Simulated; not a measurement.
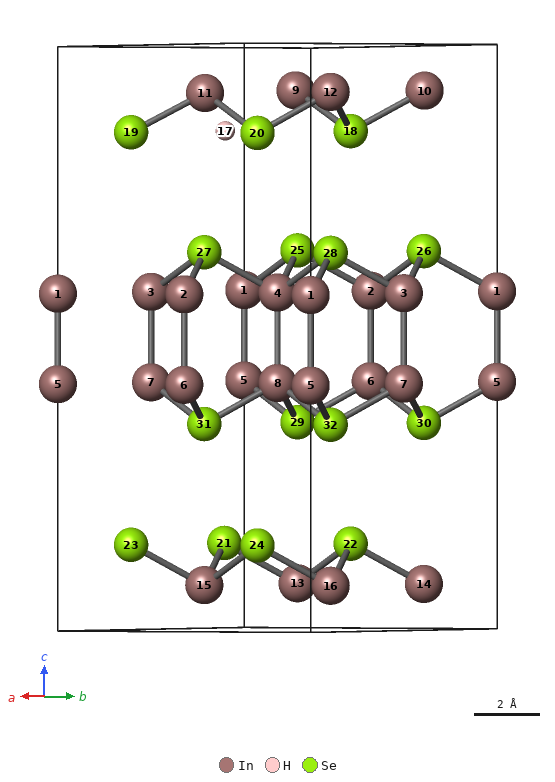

*The input geometry (ball-and-stick view of the cell of the calculation, seen at an oblique angle; atoms are numbered from 1 in the order of the input). An atom can appear more than once, as a periodic image.*

Geometry relaxation, with input and output: In₁₆HSe₁₅ (part 1 of 4)

The run: geometry relaxation of In₁₆HSe₁₅ (defect cell, 32 atoms in the cell). Method and program: DFT PBE, scalar-relativistic, plane waves, PAW.

The structure derives from a Materials Project entry. The run did not end well. Figures and captions count atoms from 1; the log counts them from 0 in places.

**Log**
```
settings of this run that can trade accuracy for cost: output.eigenvalues: false. Do not mix this run's numbers with those of runs without the same settings; the input reference describes each key
Engine: dft, aarch64-unknown-linux-gnu
Pseudopotentials: kind: paw
Pseudopotential: In, paw, valence charge 13, recommended cutoff 420 eV (normal), In.paw
Pseudopotential: H, paw, valence charge 1, recommended cutoff 420 eV (normal), H.paw
Pseudopotential: Se, paw, valence charge 16, recommended cutoff 420 eV (normal), Se.paw
Functional definition: PBE
  parameter kappa = 0.804
  parameter beta = 0.06672455060314922
  exchange = pbe_x(kappa = kappa, mu = beta*pi^2/3)
  correlation = pbe_c(beta = beta)
Crystal: 32 atoms, lattice volume = 1024.365 Å³
Basis set: ecut = 420 eV, 20083 PW (Γ), exchange–correlation on 120×120×250 points (8 copies of the dense FFT grid, shifted against one another)
Bands: 271, of which v1, the nominal top of the filled ones, is band 225 counted from 1 (224 counted from 0)
Symmetry: 1 space group operations
Space group: P1 (ITA 1), of the structure as read, at distance tolerance 1.0e-4 Å
Magnetic group: BNS 1.1 (UNI 1), of the structure as read, at distance tolerance 1.0e-4 Å
k-points: 5 of 9 (time reversal used)
Non-local potential: In, projectors of the file, l = 0: 2, l = 1: 2, l = 2: 2, l = 3: 2
Non-local potential: H, projectors of the file, l = 0: 2, l = 1: 1
Non-local potential: Se, projectors of the file, l = 0: 2, l = 1: 2, l = 2: 3, l = 3: 1
PAW form: soft (Blöchl's): semilocal exchange-correlation on the pseudo side does not see the compensation charge
PAW one-centre angular grid: In, 590 points (default); XC on 64 Gauss nodes
PAW one-centre angular grid: H, 110 points (default); XC on 64 Gauss nodes
PAW one-centre angular grid: Se, 590 points (default); XC on 64 Gauss nodes
Starting moments: Σ|m| = 2 μB on 4 of 32 sites
Initial wavefunctions: pseudopotential atomic-orbital guess
Functional: x = pbe(κ = 0.804, μ = 0.2195149727645171), c = pbe(β = 0.06672455060314922)
SCF iter   1: F=—  HF=-171634.724892 eV  |F-HF|=—  |Δ(HF+E_count)|=         —  Δρ=1.82e-2 (↑1.47e-2 ↓1.82e-2)  dr2=2.07e1  dr2_m=4.49e-1  M=0.729 μB ∫|m|=0.772 μB  β_m=0.30  ethr=3.10e-3  ⟨swp⟩=6.0  Hψ=10589  notcnv=0
preconditioner: auto → Kerker (q_TF=auto, 2.378 Å⁻¹)  [metal: Δε(μ)=0.062 eV  Ē_g=14.124 eV  σ=0.050 eV  W_gap=0.50  n_scr=222 (ndim 8)  ℏωp=20.1 eV  f_vac=0.119  D(μ)=4.67/eV (n_scr^D=10)]
spin=Collinear: Kerker preconditioning applied to the charge; magnetization (m = ρ↑ − ρ↓) channel mixes plain (no charge-response kernel on spin).
SCF iter   2: F=—  HF=-171633.570342 eV  |F-HF|=—  |Δ(HF+E_count)|=    1.15e0  Δρ=1.34e-2 (↑1.09e-2 ↓1.34e-2)  dr2=1.41e1  dr2_m=2.30e-1  M=0.709 μB ∫|m|=0.743 μB  β_m=0.30  ethr=3.10e-3  ⟨swp⟩=1.1  Hψ=3121  notcnv=0  defer=4
preconditioner: auto → Resta (q_TF=auto, 2.378 Å⁻¹)  ε∞=3.0  [insulator: Δε(μ)=0.066 eV  Ē_g=14.052 eV  σ=0.050 eV  W_gap=0.54  n_scr=222 (ndim 8)  ℏωp=20.1 eV  f_vac=0.118  D(μ)=5.05/eV (n_scr^D=10)  ε∞_Penn≈3.0]
spin=Collinear: Resta preconditioning applied to the charge; magnetization (m = ρ↑ − ρ↓) channel mixes plain (no charge-response kernel on spin).
SCF iter   3: F=—  HF=-171631.031089 eV  |F-HF|=—  |Δ(HF+E_count)|=    2.54e0  Δρ=6.55e-3 (↑6.55e-3 ↓4.83e-3)  dr2=1.15e0  dr2_m=1.22e-1  M=0.619 μB ∫|m|=0.643 μB  β_m=0.30  ethr=3.10e-3  ⟨swp⟩=3.0  Hψ=3815  notcnv=0  defer=4
SCF iter   4: F=—  HF=-171630.901722 eV  |F-HF|=—  |Δ(HF+E_count)|=   1.29e-1  Δρ=3.01e-3 (↑3.00e-3 ↓3.01e-3)  dr2=2.36e-1  dr2_m=6.26e-2  M=0.655 μB ∫|m|=0.677 μB  β_m=0.30  ethr=2.56e-4  ⟨swp⟩=2.8  Hψ=4426  notcnv=0  defer=420
SCF iter   5: F=—  HF=-171630.917592 eV  |F-HF|=—  |Δ(HF+E_count)|=   1.59e-2  Δρ=2.26e-3 (↑1.87e-3 ↓2.26e-3)  dr2=6.31e-2  dr2_m=3.29e-2  M=0.683 μB ∫|m|=0.703 μB  β_m=0.30  ethr=5.25e-5  ⟨swp⟩=2.6  Hψ=2852  notcnv=0  defer=420
SCF iter   6: F=—  HF=-171630.943217 eV  |F-HF|=—  |Δ(HF+E_count)|=   2.56e-2  Δρ=1.49e-3 (↑1.39e-3 ↓1.49e-3)  dr2=8.70e-3  dr2_m=1.80e-2  M=0.669 μB ∫|m|=0.691 μB  β_m=0.30  ethr=1.41e-5  ⟨swp⟩=2.0  Hψ=3729  notcnv=0  defer=420
SCF iter   7: F=—  HF=-171630.956373 eV  |F-HF|=—  |Δ(HF+E_count)|=   1.32e-2  Δρ=1.07e-3 (↑1.07e-3 ↓1.07e-3)  dr2=2.76e-3  dr2_m=9.96e-3  M=0.672 μB ∫|m|=0.696 μB  β_m=0.30  ethr=1.94e-6  ⟨swp⟩=2.0  Hψ=3252  notcnv=0  defer=420
Mixer restart at iter 7: flushing history
spin-set hold released at iteration 7 (site moments contracting): the magnetisation degrees of freedom join the quasi-Newton model from the next iteration; the mixer history was flushed
SCF iter   8: F=—  HF=-171630.961763 eV  |F-HF|=—  |Δ(HF+E_count)|=   5.39e-3  Δρ=8.05e-4 (↑8.05e-4 ↓8.04e-4)  dr2=1.62e-3  dr2_m=5.65e-3  M=0.676 μB ∫|m|=0.702 μB  β_m=0.65  ethr=6.14e-7  ⟨swp⟩=2.0  Hψ=2840  notcnv=0  defer=420
SCF iter   9: F=—  HF=-171630.972415 eV  |F-HF|=—  |Δ(HF+E_count)|=   1.07e-2  Δρ=1.82e-4 (↑1.82e-4 ↓1.54e-4)  dr2=3.01e-4  dr2_m=2.50e-4  M=0.703 μB ∫|m|=0.737 μB  β_m=0.82  ethr=3.60e-7  ⟨swp⟩=3.0  Hψ=4280  notcnv=0  defer=420
SCF iter  10: F=—  HF=-171630.973358 eV  |F-HF|=—  |Δ(HF+E_count)|=   9.43e-4  Δρ=1.13e-4 (↑9.01e-5 ↓1.13e-4)  dr2=6.58e-4  dr2_m=8.37e-5  M=0.724 μB ∫|m|=0.761 μB  β_m=0.89  ethr=6.70e-8  ⟨swp⟩=3.0  Hψ=4245  notcnv=0  defer=420
SCF iter  11: F=—  HF=-171630.973699 eV  |F-HF|=—  |Δ(HF+E_count)|=   3.41e-4  Δρ=6.94e-5 (↑4.71e-5 ↓6.94e-5)  dr2=3.16e-4  dr2_m=2.36e-5  M=0.744 μB ∫|m|=0.783 μB  β_m=0.78  ethr=6.70e-8  ⟨swp⟩=2.1  Hψ=3656  notcnv=0  defer=420
SCF iter  12: F=—  HF=-171630.973766 eV  |F-HF|=—  |Δ(HF+E_count)|=   6.70e-5  Δρ=3.14e-5 (↑2.97e-5 ↓3.14e-5)  dr2=1.45e-5  dr2_m=7.62e-6  M=0.754 μB ∫|m|=0.795 μB  β_m=0.89  ethr=1.39e-8  ⟨swp⟩=2.0  Hψ=7857  notcnv=0
SCF iter  13: F=—  HF=-171630.973809 eV  |F-HF|=—  |Δ(HF+E_count)|=   4.32e-5  Δρ=1.96e-5 (↑1.47e-5 ↓1.96e-5)  dr2=1.44e-5  dr2_m=2.39e-6  M=0.765 μB ∫|m|=0.807 μB  β_m=0.94  ethr=3.23e-9  ⟨swp⟩=3.2  Hψ=7224  notcnv=0
SCF iter  14: F=—  HF=-171630.973823 eV  |F-HF|=—  |Δ(HF+E_count)|=   1.38e-5  Δρ=8.63e-6 (↑7.24e-6 ↓8.63e-6)  dr2=2.81e-6  dr2_m=4.35e-7  M=0.771 μB ∫|m|=0.815 μB  β_m=0.95  ethr=3.20e-9  ⟨swp⟩=3.4  Hψ=6146  notcnv=0
SCF iter  15: F=-171630.973825 eV  HF=-171630.973826 eV  |F-HF|=4.58e-7  |Δ(HF+E_count)|=   2.68e-6  Δρ=2.96e-6 (↑2.96e-6 ↓2.92e-6)  dr2=6.71e-7  dr2_m=3.85e-8  M=0.775 μB ∫|m|=0.819 μB  ethr=6.25e-10  ⟨swp⟩=3.0  Hψ=6875  notcnv=0
SCF 1 converged in 15 iterations: F = -171630.973825 eV  dr2 = 6.71e-7
  greatest PAW one-centre occupation: 1.000 electrons in one spin orbital (limit 2), on the Se atom at site 23 (counted from 0), in its partial waves of l = 2
relax step   1: F+E_penalty+E_count = -171630.97382526 eV  Δ(F+E_penalty+E_count) = +0.000e0 eV  max|allowed force component| = 1.078e0 eV/Å  Δτ_max = 0.0000 Å  (15 SCF iters, dr2 threshold 6.25e-5 eV, accepted)
Initial density: handed on by an earlier stage of this run
Starting moments: Σ|m| = 2 μB on 4 of 32 sites; this step starts from the density that it was given
Initial wavefunctions: those handed on with the density
iter 1 solved again at ethr=1.70e-5 eV; its pass at ethr=3.10e-3 eV (dr2=7.63e-2 eV) is discarded
SCF iter   1: F=—  HF=-171631.341641 eV  |F-HF|=—  |Δ(HF+E_count)|=         —  Δρ=2.85e-3 (↑1.23e-3 ↓2.85e-3)  dr2=7.69e-2  dr2_m=2.38e-2  M=0.775 μB ∫|m|=0.853 μB  β_m=0.30  ethr=1.70e-5  ⟨swp⟩=2.0  Hψ=7954  notcnv=0  defer=402
preconditioner: auto → Resta (q_TF=auto, 2.378 Å⁻¹)  ε∞=3.1  [insulator: Δε(μ)=0.102 eV  Ē_g=13.780 eV  σ=0.050 eV  W_gap=0.62  n_scr=222 (ndim 8)  ℏωp=20.1 eV  f_vac=0.157  D(μ)=4.14/eV (n_scr^D=4)  ε∞_Penn≈3.1]
spin=Collinear: Resta preconditioning applied to the charge; magnetization (m = ρ↑ − ρ↓) channel mixes plain (no charge-response kernel on spin).
SCF iter   2: F=—  HF=-171631.346512 eV  |F-HF|=—  |Δ(HF+E_count)|=   4.87e-3  Δρ=1.98e-3 (↑8.89e-4 ↓1.98e-3)  dr2=3.28e-2  dr2_m=1.29e-2  M=0.775 μB ∫|m|=0.845 μB  β_m=0.60  ethr=1.70e-5  ⟨swp⟩=2.0  Hψ=3527  notcnv=0  defer=402
SCF iter   3: F=—  HF=-171631.361755 eV  |F-HF|=—  |Δ(HF+E_count)|=   1.52e-2  Δρ=3.20e-4 (↑1.97e-4 ↓3.20e-4)  dr2=1.76e-3  dr2_m=4.18e-4  M=0.774 μB ∫|m|=0.826 μB  β_m=0.73  ethr=7.31e-6  ⟨swp⟩=2.1  Hψ=3765  notcnv=0  defer=402
SCF iter   4: F=—  HF=-171631.362847 eV  |F-HF|=—  |Δ(HF+E_count)|=   1.09e-3  Δρ=5.94e-5 (↑5.07e-5 ↓5.94e-5)  dr2=4.64e-4  dr2_m=5.00e-6  M=0.774 μB ∫|m|=0.823 μB  β_m=0.72  ethr=3.92e-7  ⟨swp⟩=2.6  Hψ=4228  notcnv=0  defer=405
SCF iter   5: F=—  HF=-171631.362884 eV  |F-HF|=—  |Δ(HF+E_count)|=   3.71e-5  Δρ=3.72e-5 (↑3.43e-5 ↓3.72e-5)  dr2=3.17e-4  dr2_m=2.26e-6  M=0.774 μB ∫|m|=0.823 μB  β_m=0.70  ethr=1.03e-7  ⟨swp⟩=2.0  Hψ=4357  notcnv=0  defer=405
SCF iter   6: F=-171631.362892 eV  HF=-171631.362899 eV  |F-HF|=7.34e-6  |Δ(HF+E_count)|=   1.47e-5  Δρ=1.99e-5 (↑1.82e-5 ↓1.99e-5)  dr2=3.27e-5  dr2_m=3.11e-7  M=0.774 μB ∫|m|=0.823 μB  ethr=1.62e-8  ⟨swp⟩=2.0  Hψ=7341  notcnv=0
SCF 2 converged in 6 iterations: F = -171631.362892 eV  dr2 = 3.27e-5
relax step   2: F+E_penalty+E_count = -171631.36289174 eV  Δ(F+E_penalty+E_count) = -3.891e-1 eV  max|allowed force component| = 8.246e-1 eV/Å  Δτ_max = 0.1949 Å  (6 SCF iters, dr2 threshold 7.26e-5 eV, accepted)
[... from here on the SCF iterations and repeated set-up lines of each step are left out, up to the last step ...]
SCF 3 converged in 7 iterations: F = -171631.532963 eV  dr2 = 1.07e-6
relax step   3: F+E_penalty+E_count = -171631.53296283 eV  Δ(F+E_penalty+E_count) = -1.701e-1 eV  max|allowed force component| = 5.010e-1 eV/Å  Δτ_max = 0.1950 Å  (7 SCF iters, dr2 threshold 4.25e-5 eV, accepted)
SCF 4 converged in 6 iterations: F = -171631.612399 eV  dr2 = 6.37e-6
relax step   4: F+E_penalty+E_count = -171631.61239915 eV  Δ(F+E_penalty+E_count) = -7.944e-2 eV  max|allowed force component| = 2.014e-1 eV/Å  Δτ_max = 0.1968 Å  (6 SCF iters, dr2 threshold 9.26e-5 eV, accepted)
SCF 5 converged in 7 iterations: F = -171631.633982 eV  dr2 = 6.43e-7
relax step   5: F+E_penalty+E_count = -171631.63398195 eV  Δ(F+E_penalty+E_count) = -2.158e-2 eV  max|allowed force component| = 4.411e-2 eV/Å  Δτ_max = 0.1608 Å  (7 SCF iters, dr2 threshold 6.56e-6 eV, accepted)
SCF 6 converged in 3 iterations: F = -171631.633982 eV  dr2 = 9.77e-8
relax step   6: F+E_penalty+E_count = -171631.63398220 eV  Δ(F+E_penalty+E_count) = -2.456e-7 eV  max|allowed force component| = 4.413e-2 eV/Å  Δτ_max = 0.0000 Å  (3 SCF iters, accepted)
SCF 7 converged in 8 iterations: F = -171631.637682 eV  dr2 = 5.65e-9
relax step   7: F+E_penalty+E_count = -171631.63768227 eV  Δ(F+E_penalty+E_count) = -3.700e-3 eV  max|allowed force component| = 4.177e-2 eV/Å  Δτ_max = 0.0379 Å  (8 SCF iters, accepted)
SCF 8 converged in 22 iterations: F = -171631.645134 eV  dr2 = 9.23e-10
relax step   8: F+E_penalty+E_count = -171631.64513407 eV  Δ(F+E_penalty+E_count) = -7.452e-3 eV  max|allowed force component| = 1.569e-1 eV/Å  Δτ_max = 0.1690 Å  (22 SCF iters, accepted)
SCF 9 converged in 7 iterations: F = -171631.637588 eV  dr2 = 2.31e-6
relax step   9: F+E_penalty+E_count = -171631.63758760 eV  Δ(F+E_penalty+E_count) = +7.546e-3 eV  max|allowed force component| = 3.137e-1 eV/Å  Δτ_max = 0.1466 Å  (7 SCF iters, dr2 threshold 2.20e-5 eV, rejected (line search))
SCF 10 converged in 13 iterations: F = -171631.661768 eV  dr2 = 1.01e-9
relax step  10: F+E_penalty+E_count = -171631.66176757 eV  Δ(F+E_penalty+E_count) = -1.663e-2 eV  max|allowed force component| = 7.619e-2 eV/Å  Δτ_max = 0.0733 Å  (13 SCF iters, accepted)
SCF 11 converged in 13 iterations: F = -171631.680966 eV  dr2 = 2.89e-9
relax step  11: F+E_penalty+E_count = -171631.68096556 eV  Δ(F+E_penalty+E_count) = -1.920e-2 eV  max|allowed force component| = 9.007e-2 eV/Å  Δτ_max = 0.0977 Å  (13 SCF iters, accepted)
SCF 12 converged in 16 iterations: F = -171631.706060 eV  dr2 = 1.36e-9
relax step  12: F+E_penalty+E_count = -171631.70605975 eV  Δ(F+E_penalty+E_count) = -2.509e-2 eV  max|allowed force component| = 1.399e-1 eV/Å  Δτ_max = 0.1500 Å  (16 SCF iters, accepted)
SCF 13 converged in 17 iterations: F = -171631.741918 eV  dr2 = 8.03e-7
relax step  13: F+E_penalty+E_count = -171631.74191844 eV  Δ(F+E_penalty+E_count) = -3.586e-2 eV  max|allowed force component| = 7.993e-2 eV/Å  Δτ_max = 0.2000 Å  (17 SCF iters, dr2 threshold 1.96e-5 eV, accepted)
```

A run of the calculation behind this (32 atoms in its input) was stopped at its time limit after 74 min of wall time on 4 threads of Arm Neoverse N1, with a peak memory of 5.6 GiB. Command: `dft run input.yaml --threads 4 --pin off --max-ram 10240MiB --backend cpu --events-out ev --progress --plain --runs-dir out`. The host was shared with other jobs. The program was a development build.
